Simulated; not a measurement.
# BaO: elastic constants, part 2 of 2

This session takes BaO and sets out to tighten the relaxation for response calculations and get the elastic tensor.

DFT PBEsol, scalar-relativistic, plane waves, PAW. The steps go on from the part before.

## (3) Strained cells: the elastic tensor

File input.yaml:

```yaml
crystal:
  lattice:
    - [0.0, 2.7449022317, 2.7449022317]
    - [2.7449022317, 0.0, 2.7449022317]
    - [2.7449022317, 2.7449022317, 0.0]
  atoms:
    - { symbol: Ba, position: [0.0, 0.0, 0.0] }
    - { symbol: O, position: [0.5, 0.5, 0.5] }
basis:
  ecutwfc: 420
kpoints:
  mp_grid: { grid: [8, 8, 8] }
hamiltonian:
  xc: pbesol
scf:
  occupations: { method: fixed }
output:
  forces: true
  stress: true
  eigenvalues: true
elastic:
  mode: relaxed_ion
  stencil: two_point
```

Command:

```
$ dft run input.yaml --threads 1 --pin off --max-ram 2560MiB --backend cpu --events-out ev --progress --plain --runs-dir out
```

Output:

```text
Warning: RAYON_NUM_THREADS=1 ignored (pool sized by the plan → 1); use --threads N
Engine: dft, aarch64-unknown-linux-gnu
Pseudopotentials: kind: paw
Pseudopotential: Ba, paw, valence charge 10, recommended cutoff 420 eV (normal), Ba.paw
Pseudopotential: O, paw, valence charge 6, recommended cutoff 420 eV (normal), O.paw
Functional definition: PBEsol
  exchange = pbesol_x
  correlation = pbesol_c
Crystal: 2 atoms, lattice volume = 41.363 Å³
Basis set: ecut = 420 eV, 869 PW (Γ), exchange–correlation on 54×54×54 points (8 copies of the dense FFT grid, shifted against one another)
Bands: 12, of which v1, the nominal top of the filled ones, is band 8 counted from 1 (7 counted from 0)
Symmetry: 48 space group operations
Space group: Fm-3m (ITA 225), of the structure as read, at distance tolerance 3.5e-5 Å
k-points: 29 of 512
Non-local potential: Ba, projectors of the file, l = 0: 3, l = 1: 2, l = 2: 2, l = 3: 2
Non-local potential: O, projectors of the file, l = 0: 2, l = 1: 2, l = 2: 1
PAW form: soft (Blöchl's): semilocal exchange-correlation on the pseudo side does not see the compensation charge
PAW frozen core: Ba, regenerated for the run's functional, and the local potential with it (the file was generated under x = pbe(κ = 0.804, μ = 0.2195149727645171), c = pbe(β = 0.06672455060314922))
PAW frozen core: O, regenerated for the run's functional, and the local potential with it (the file was generated under x = pbe(κ = 0.804, μ = 0.2195149727645171), c = pbe(β = 0.06672455060314922))
PAW one-centre angular grid: Ba, 194 points (default); XC on 64 Gauss nodes
PAW one-centre angular grid: O, 110 points (default); XC on 64 Gauss nodes
Initial density: superposition of atomic densities (neutral atoms: chi_scale 0, normalization atom), corrected by the library's trained network
Initial wavefunctions: pseudopotential atomic-orbital guess
Functional: x = pbesol(κ = 0.804, μ = 0.12345679012345678), c = pbesol(β = 0.046)
SCF iter   1: F=—  HF=-6426.106344 eV  |F-HF|=—  |Δ(HF+E_count)|=         —  Δρ=1.39e-2  dr2=8.00e-2  ethr=1.77e-3  ⟨swp⟩=4.8  Hψ=2037  notcnv=0  defer=46
preconditioner: auto → none  [insulator: Δε(μ)=1.610 eV  Ē_g=13.187 eV  n_scr=14 (ndim 8)  ℏωp=21.6 eV  f_vac=0.000  ε∞_Penn≈3.7]
SCF iter   2: F=—  HF=-6426.109361 eV  |F-HF|=—  |Δ(HF+E_count)|=   3.02e-3  Δρ=1.58e-2  dr2=9.70e-2  ethr=5.00e-4  ⟨swp⟩=2.6  Hψ=870  notcnv=0  defer=51
SCF iter   3: F=—  HF=-6426.088661 eV  |F-HF|=—  |Δ(HF+E_count)|=   2.07e-2  Δρ=1.33e-3  dr2=5.18e-4  ethr=5.00e-4  ⟨swp⟩=2.4  Hψ=512  notcnv=0  defer=52
SCF iter   4: F=—  HF=-6426.088677 eV  |F-HF|=—  |Δ(HF+E_count)|=   1.66e-5  Δρ=4.89e-4  dr2=7.33e-5  ethr=3.24e-6  ⟨swp⟩=2.9  Hψ=618  notcnv=0  defer=54
SCF iter   5: F=—  HF=-6426.088665 eV  |F-HF|=—  |Δ(HF+E_count)|=   1.28e-5  Δρ=3.50e-5  dr2=5.50e-7  ethr=4.58e-7  ⟨swp⟩=2.0  Hψ=435  notcnv=0  defer=50
SCF iter   6: F=—  HF=-6426.088666 eV  |F-HF|=—  |Δ(HF+E_count)|=   1.17e-6  Δρ=2.48e-6  dr2=1.97e-9  ethr=3.44e-9  ⟨swp⟩=2.0  Hψ=568  notcnv=0  defer=39
SCF iter   7: F=—  HF=-6426.088666 eV  |F-HF|=—  |Δ(HF+E_count)|=   2.04e-9  Δρ=3.72e-7  dr2=7.34e-11  ethr=1.23e-11  ⟨swp⟩=2.0  Hψ=562  notcnv=0  defer=39
SCF iter   8: F=—  HF=-6426.088666 eV  |F-HF|=—  |Δ(HF+E_count)|=  7.28e-12  Δρ=4.54e-8  dr2=1.16e-12  ethr=4.59e-13 (applied; sched 1.00e-12)  ⟨swp⟩=2.1  Hψ=499  notcnv=0  defer=39
SCF iter   9: F=-6426.088666 eV  HF=-6426.088666 eV  |F-HF|=3.64e-12  |Δ(HF+E_count)|=    0.00e0  Δρ=5.11e-9  dr2=1.14e-14  ethr=1.00e-12  ⟨swp⟩=8.6  Hψ=2518  notcnv=0
SCF 1 converged in 9 iterations: F = -6426.088666 eV  dr2 = 1.14e-14
Crystal: 2 atoms, lattice volume = 41.280 Å³
Basis set: ecut = 420 eV, 853 PW (Γ), exchange–correlation on 54×54×54 points (8 copies of the dense FFT grid, shifted against one another)
Symmetry: 16 space group operations
k-points: 59 of 512
Initial density: handed on by an earlier stage of this run
Initial wavefunctions: those handed on with the density
iter 1 solved again at ethr=2.78e-8 eV; its pass at ethr=3.10e-3 eV (dr2=4.45e-6 eV) is discarded
SCF iter   1: F=—  HF=-6426.088625 eV  |F-HF|=—  |Δ(HF+E_count)|=         —  Δρ=1.90e-4  dr2=8.36e-6  ethr=2.78e-8  ⟨swp⟩=2.5  Hψ=4508  notcnv=0  defer=113
preconditioner: auto → none  [insulator: Δε(μ)=1.820 eV  Ē_g=13.287 eV  n_scr=14 (ndim 8)  ℏωp=21.6 eV  f_vac=0.000  ε∞_Penn≈3.6]
SCF iter   2: F=—  HF=-6426.088625 eV  |F-HF|=—  |Δ(HF+E_count)|=   4.25e-7  Δρ=8.45e-5  dr2=1.83e-6  ethr=2.78e-8  ⟨swp⟩=2.1  Hψ=1107  notcnv=0  defer=62
SCF iter   3: F=—  HF=-6426.088625 eV  |F-HF|=—  |Δ(HF+E_count)|=   5.15e-7  Δρ=1.05e-4  dr2=4.44e-6  ethr=1.14e-8  ⟨swp⟩=2.0  Hψ=1121  notcnv=0  defer=55  recentre
SCF iter   4: F=—  HF=-6426.088624 eV  |F-HF|=—  |Δ(HF+E_count)|=   8.89e-7  Δρ=9.05e-6  dr2=1.52e-8  ethr=1.14e-8  ⟨swp⟩=2.0  Hψ=1081  notcnv=0  defer=55
SCF iter   5: F=—  HF=-6426.088624 eV  |F-HF|=—  |Δ(HF+E_count)|=   1.09e-8  Δρ=8.05e-7  dr2=1.47e-10  ethr=9.48e-11  ⟨swp⟩=2.3  Hψ=1115  notcnv=0  defer=55
SCF iter   6: F=—  HF=-6426.088624 eV  |F-HF|=—  |Δ(HF+E_count)|=  9.91e-11  Δρ=1.23e-7  dr2=5.73e-12  ethr=9.20e-13 (applied; sched 1.00e-12)  ⟨swp⟩=2.1  Hψ=1155  notcnv=0  defer=55
SCF iter   7: F=—  HF=-6426.088624 eV  |F-HF|=—  |Δ(HF+E_count)|=  2.73e-12  Δρ=2.39e-8  dr2=1.60e-13  ethr=3.58e-14 (applied; sched 1.00e-12)  ⟨swp⟩=2.1  Hψ=1126  notcnv=0  defer=55
SCF iter   8: F=-6426.088624 eV  HF=-6426.088624 eV  |F-HF|=0.00e0  |Δ(HF+E_count)|=  4.55e-12  Δρ=3.52e-9  dr2=3.01e-15  ethr=1.00e-12  ⟨swp⟩=4.5  Hψ=2385  notcnv=0
SCF 2 converged in 8 iterations: F = -6426.088624 eV  dr2 = 3.01e-15
Crystal: 2 atoms, lattice volume = 41.446 Å³
iter 1 solved again at ethr=8.16e-11 eV; its pass at ethr=3.10e-3 eV (dr2=1.31e-8 eV) is discarded
SCF iter   1: F=—  HF=-6426.088623 eV  |F-HF|=—  |Δ(HF+E_count)|=         —  Δρ=3.33e-5  dr2=1.63e-8  ethr=8.16e-11  ⟨swp⟩=2.5  Hψ=4242  notcnv=0  defer=61
preconditioner: auto → none  [insulator: Δε(μ)=1.839 eV  Ē_g=13.274 eV  n_scr=14 (ndim 8)  ℏωp=21.6 eV  f_vac=0.000  ε∞_Penn≈3.6]
SCF iter   2: F=—  HF=-6426.088627 eV  |F-HF|=—  |Δ(HF+E_count)|=   3.88e-6  Δρ=1.71e-5  dr2=1.21e-8  ethr=8.16e-11  ⟨swp⟩=2.0  Hψ=1121  notcnv=0  defer=61
SCF iter   3: F=—  HF=-6426.088627 eV  |F-HF|=—  |Δ(HF+E_count)|=   4.05e-7  Δρ=1.14e-5  dr2=3.72e-9  ethr=7.55e-11  ⟨swp⟩=2.0  Hψ=885  notcnv=0  defer=61
SCF iter   4: F=—  HF=-6426.088627 eV  |F-HF|=—  |Δ(HF+E_count)|=   2.81e-7  Δρ=4.63e-6  dr2=6.17e-10  ethr=2.33e-11  ⟨swp⟩=1.1  Hψ=726  notcnv=0  defer=61
SCF iter   5: F=—  HF=-6426.088628 eV  |F-HF|=—  |Δ(HF+E_count)|=   5.33e-8  Δρ=9.18e-7  dr2=1.39e-11  ethr=3.85e-12  ⟨swp⟩=2.0  Hψ=879  notcnv=0  defer=61
SCF iter   6: F=—  HF=-6426.088628 eV  |F-HF|=—  |Δ(HF+E_count)|=   2.23e-9  Δρ=1.19e-7  dr2=4.36e-13  ethr=8.72e-14 (applied; sched 1.00e-12)  ⟨swp⟩=2.5  Hψ=1133  notcnv=0  defer=61
SCF iter   7: F=-6426.088628 eV  HF=-6426.088628 eV  |F-HF|=3.64e-12  |Δ(HF+E_count)|=  3.82e-11  Δρ=7.31e-9  dr2=2.32e-15  ethr=1.00e-12  ⟨swp⟩=4.2  Hψ=2357  notcnv=0
SCF 3 converged in 7 iterations: F = -6426.088628 eV  dr2 = 2.32e-15
Symmetry: 8 space group operations
k-points: 95 of 512
iter 1 solved again at ethr=7.76e-9 eV; its pass at ethr=3.10e-3 eV (dr2=1.24e-6 eV) is discarded
SCF iter   1: F=—  HF=-6426.088663 eV  |F-HF|=—  |Δ(HF+E_count)|=         —  Δρ=7.76e-5  dr2=1.66e-6  ethr=7.76e-9  ⟨swp⟩=3.3  Hψ=7575  notcnv=0  defer=167
preconditioner: auto → none  [insulator: Δε(μ)=1.838 eV  Ē_g=13.281 eV  n_scr=14 (ndim 8)  ℏωp=21.6 eV  f_vac=0.000  ε∞_Penn≈3.6]
SCF iter   2: F=—  HF=-6426.088664 eV  |F-HF|=—  |Δ(HF+E_count)|=   1.56e-6  Δρ=3.48e-5  dr2=2.53e-7  ethr=7.76e-9  ⟨swp⟩=2.1  Hψ=1859  notcnv=0  defer=167
SCF iter   3: F=—  HF=-6426.088664 eV  |F-HF|=—  |Δ(HF+E_count)|=   8.46e-8  Δρ=5.43e-6  dr2=4.93e-9  ethr=1.58e-9  ⟨swp⟩=2.9  Hψ=2032  notcnv=0  defer=167
SCF iter   4: F=—  HF=-6426.088664 eV  |F-HF|=—  |Δ(HF+E_count)|=   6.53e-9  Δρ=3.50e-6  dr2=4.94e-9  ethr=3.08e-11  ⟨swp⟩=2.3  Hψ=1791  notcnv=0  defer=167
SCF iter   5: F=—  HF=-6426.088664 eV  |F-HF|=—  |Δ(HF+E_count)|=   1.01e-9  Δρ=2.04e-7  dr2=1.48e-11  ethr=3.08e-11  ⟨swp⟩=2.0  Hψ=1421  notcnv=0  defer=167
SCF iter   6: F=-6426.088664 eV  HF=-6426.088664 eV  |F-HF|=1.82e-12  |Δ(HF+E_count)|=    0.00e0  Δρ=1.79e-8  dr2=6.48e-14  ethr=1.00e-12  ⟨swp⟩=4.4  Hψ=5046  notcnv=0
SCF 4 converged in 6 iterations: F = -6426.088664 eV  dr2 = 6.48e-14
iter 1 solved again at ethr=4.39e-12 eV; its pass at ethr=3.10e-3 eV (dr2=7.02e-10 eV) is discarded
SCF iter   1: F=—  HF=-6426.088663 eV  |F-HF|=—  |Δ(HF+E_count)|=         —  Δρ=2.80e-6  dr2=4.97e-10  ethr=4.39e-12  ⟨swp⟩=3.1  Hψ=7297  notcnv=0  defer=100
SCF iter   2: F=—  HF=-6426.088664 eV  |F-HF|=—  |Δ(HF+E_count)|=   1.72e-6  Δρ=1.36e-6  dr2=1.58e-10  ethr=3.11e-12  ⟨swp⟩=2.0  Hψ=1805  notcnv=0  defer=100
SCF iter   3: F=—  HF=-6426.088664 eV  |F-HF|=—  |Δ(HF+E_count)|=  5.02e-10  Δρ=1.05e-6  dr2=4.28e-10  ethr=9.85e-13 (applied; sched 1.00e-12)  ⟨swp⟩=2.0  Hψ=1805  notcnv=0  defer=100  recentre
SCF iter   4: F=—  HF=-6426.088664 eV  |F-HF|=—  |Δ(HF+E_count)|=  7.55e-11  Δρ=1.22e-7  dr2=2.51e-12  ethr=1.00e-12  ⟨swp⟩=2.0  Hψ=1805  notcnv=0  defer=100
SCF iter   5: F=—  HF=-6426.088664 eV  |F-HF|=—  |Δ(HF+E_count)|=  1.82e-12  Δρ=2.42e-8  dr2=2.05e-13  ethr=1.57e-14 (applied; sched 1.00e-12)  ⟨swp⟩=2.0  Hψ=1488  notcnv=0  defer=100
SCF iter   6: F=-6426.088664 eV  HF=-6426.088664 eV  |F-HF|=2.73e-12  |Δ(HF+E_count)|=  9.09e-13  Δρ=5.86e-9  dr2=1.06e-14  ethr=1.00e-12  ⟨swp⟩=4.1  Hψ=3785  notcnv=0
SCF 5 converged in 6 iterations: F = -6426.088664 eV  dr2 = 1.06e-14
SCF converged after 9 iterations
Free energy (F): -6426.088666 eV
Harris-Foulkes:  -6426.088666 eV  (|F-HF|=3.64e-12)
Internal energy: -6426.088666 eV  (E = F + TS)
E sigma→0 (E₀):  -6426.088666 eV
Fermi energy:    8.789338 eV
--- Per-component energies (eV) ---
  E_band       = -11.492531
  E_kinetic    = 344.699662
  E_local      = -549.659427  (includes V_loc(G=0)·N_el)
  E_nonlocal   = 106.721563
  E_hartree    = 195.183489
  E_xc         = -241.618225
  E_vxc        = -231.583721  (∫ρ·V_xc dr)
  E_paw        = -5292.336005  (= ΣΔE_a)
  E_vpaw       = -72.039976  (= ΣTr[D̂ρ^β])
  E_aug_tail   = 0.002388  (compensation charges beyond the density's cutoff)
  E_ewald      = -989.268831
  E_core_change = 0.186721  (= ΣΔE_core)
  E_smearing   = -0.000000  (= −TS)
  E_closure    = 0.000000  (closes the sum)
  Σ components = -6426.088666   (vs F -6426.088666, Δ=0.00e0)
--- Forces (eV/Å), atoms counted from 1 ---
  atom   1  Ba    -0.00000000     0.00000000    -0.00000000
  atom   2  O      0.00000000    -0.00000000    -0.00000000
  max |Σ_I F_I| component: 3.81e-29 eV/Å
--- Stress (GPa, compression-positive) ---
       -0.001701      -0.000000      -0.000000
       -0.000000      -0.001701       0.000000
       -0.000000       0.000000      -0.001701
  P = ⅓ Tr σ = -0.0017 GPa (-0.017 kbar)
--- Band table (eV; the first three rows and the last of 29) ---
  k-point 0: bands = ["-16.9690", "-6.2237", "-1.4087", "-1.4087", "-1.4087", "8.2468", "8.2468", "8.2468", "12.3183", "13.4664", "13.4664", "13.4664"]
  k-point 1: bands = ["-16.9277", "-6.3420", "-1.4498", "-1.4280", "-1.4280", "7.9214", "8.0584", "8.0584", "12.9561", "13.2474", "13.7383", "13.7383"]
  k-point 2: bands = ["-16.8254", "-6.6283", "-1.5427", "-1.4737", "-1.4737", "7.3129", "7.6520", "7.6520", "13.0754", "14.4876", "14.4876", "14.5586"]
  k-point 28: bands = ["-16.5893", "-6.6510", "-2.5906", "-2.5906", "-1.4836", "7.2982", "8.5457", "8.5457", "13.2222", "13.2222", "15.7707", "18.1622"]
--- Elastic constants: 2 strain directions × 2 members + reference (group order 48) ---
  dense FFT box of the reference and of every strained cell: 27×27×27
  strains applied: 11, 23; error gains: componentwise 1.00 (the most a stress slope's error grows in a printed constant), spectral 1.73 (1 for all six strains in a standard setting)
  C = ∂σ_k/∂η_j (tension-positive GPa; Voigt order 11 22 33 23 13 12):
       135.079     49.176     49.176      0.000     -0.000     -0.000
        49.176    135.079     49.176     -0.000     -0.000      0.000
        49.176     49.176    135.079      0.000      0.000     -0.000
         0.000     -0.000     -0.000     34.375     -0.000     -0.000
         0.000     -0.000     -0.000      0.000     34.375      0.000
        -0.000      0.000     -0.000      0.000     -0.000     34.375
  reference stress σ⁰ (GPa):      0.002      0.002      0.002     -0.000      0.000      0.000
  C* (energy form; C + prestress term) asymmetry max|C*_kj − C*_jk| = 2.842e-14 GPa — a small one proves nothing (zero by symmetry where the batch's group is 432, −43m or m−3m); a large one is finite-difference/SCF noise where every solve meets its electron count
  moduli (Voigt/Reuss/Hill, GPa): K = 77.81/77.81/77.81   G = 37.81/37.36/37.58   E = 97.11   ν = 0.292
  mechanically stable: yes (min eigenvalue of sym C = 34.38 GPa)
  strain η (Voigt 11):  stress-route row diagonal C_11 = 135.08 GPa, energy-path curvature d²(F+E_count+ΔE)/dδ²/Ω₀ = 134.77 GPa
         δ    σ_11 (GPa)             F (eV)   n_scf  n_hpsi   n_pw
    -2.000e-3      -0.2722       -6426.0886237       8   14878    853   relax 0 steps, max|allowed force component| 2.27e-30 eV/Å
     2.000e-3       0.2681       -6426.0886275       7   12625    869   relax 0 steps, max|allowed force component| 1.97e-31 eV/Å
  strain η (Voigt 23):  stress-route row diagonal C_44 = 34.38 GPa, energy-path curvature d²(F+E_count+ΔE)/dδ²/Ω₀ = 34.32 GPa
         δ    σ_23 (GPa)             F (eV)   n_scf  n_hpsi   n_pw
    -2.000e-3      -0.0688       -6426.0886645       6   21786    869   relax 0 steps, max|allowed force component| 7.89e-29 eV/Å
     2.000e-3       0.0687       -6426.0886645       6   20045    869   relax 0 steps, max|allowed force component| 6.09e-29 eV/Å
```

Run time: 11 s. Hardware: 1 thread of an Arm CPU, shared host; peak memory 0.34 GiB.

Derived from the tensor and the density, 6.155 g/cm³, with v_l = √((B+4G/3)/ρ), v_t = √(G/ρ), v_m = [(2/v_t³+1/v_l³)/3]^(−1/3) and Θ = (ħ/k_B)·v_m·(6π²n/V)^(1/3):

| quantity | value |
| --- | --- |
| bulk modulus B | 77.8 GPa |
| shear modulus G | 37.6 GPa |
| B/G | 2.07 |
| universal anisotropy index | 0.06 |
| sound speeds v_l, v_t | 4559, 2471 m/s |
| Debye temperature Θ | 299 K |

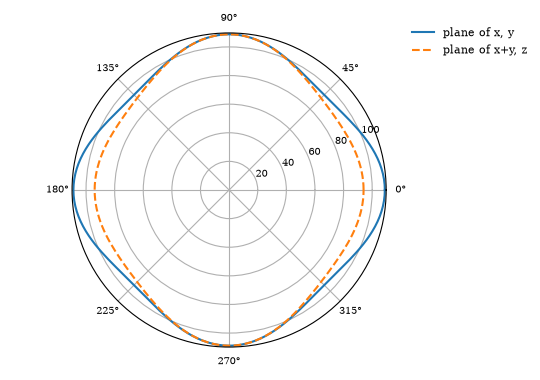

Young's modulus (GPa, as the radius) by direction in planes through the Cartesian axes; the angle runs from the first direction named to the second, and planes that repeat another are left out.

## (4) Summary of results

This closing draws on all 2 parts.

| quantity | value |
| --- | --- |
| C11, C12, C44 (relaxed-ion) | 135, 49, 34 GPa |
| B, G, E (Hill) (relaxed-ion) | 78, 38, 97 GPa |
| Poisson ratio (relaxed-ion) | 0.29 |
| Debye temperature | 299 K |

What this shows: It is stable against strain: the least eigenvalue of C is 34 GPa. B/G = 2.07 lies over 1.75, which by Pugh's rule of thumb suggests ductile behaviour (a rule drawn from metals; insulators like this are brittle in practice); Young's modulus ranges from about 90 to 109 GPa with direction. Measured lattice constant a of BaO: 5.539 Å (a printed reference work, textbook). This calculation gives 5.490 Å (-0.9 %). That is the cell relaxed with PBEsol. The calculation is for a static lattice.
